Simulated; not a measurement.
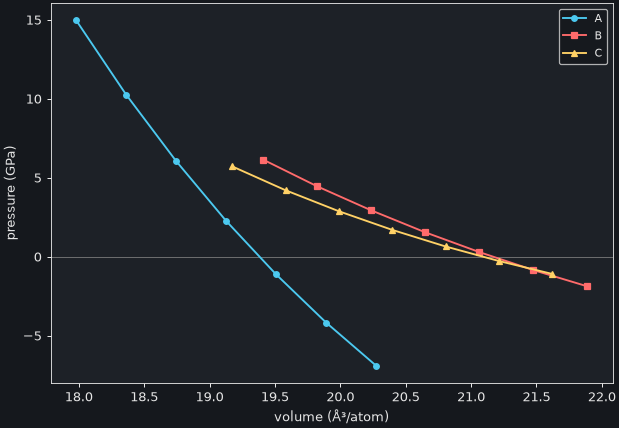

The plot gives the computed pressure against volume, with one curve for each compound, for AgCl, GeS and ZrPt (all in space group Cmcm (No. 63)). The labels are replaced by letters.

Method: plane-wave DFT, no spin polarisation; energies at scaled volumes of the given cell, shape and fractions fixed, counted from the fit's minimum, third-order Birch-Murnaghan fit. Level: PBE.

occupations Fermi–Dirac; smearing width 0.05 eV; potentials built-in PAW; wave cutoff 420 eV; density cutoff 1680 eV.

> Which letter stands for which compound?

A: ZrPt; B: GeS; C: AgCl.

Keep in mind: spin-orbit coupling left out, heavy elements (ZrPt); the atomic fractions, and in a volume scan the shape, are frozen while scaling, which makes layered, chain and framework solids too stiff.

Time and hardware: 3 timed runs behind this (PBE equation of state; inputs of 4 atoms) needed 23 to 39 s of wall time each, on 2 threads of Arm Neoverse V2. The hosts were shared with other jobs. The program was a development build.
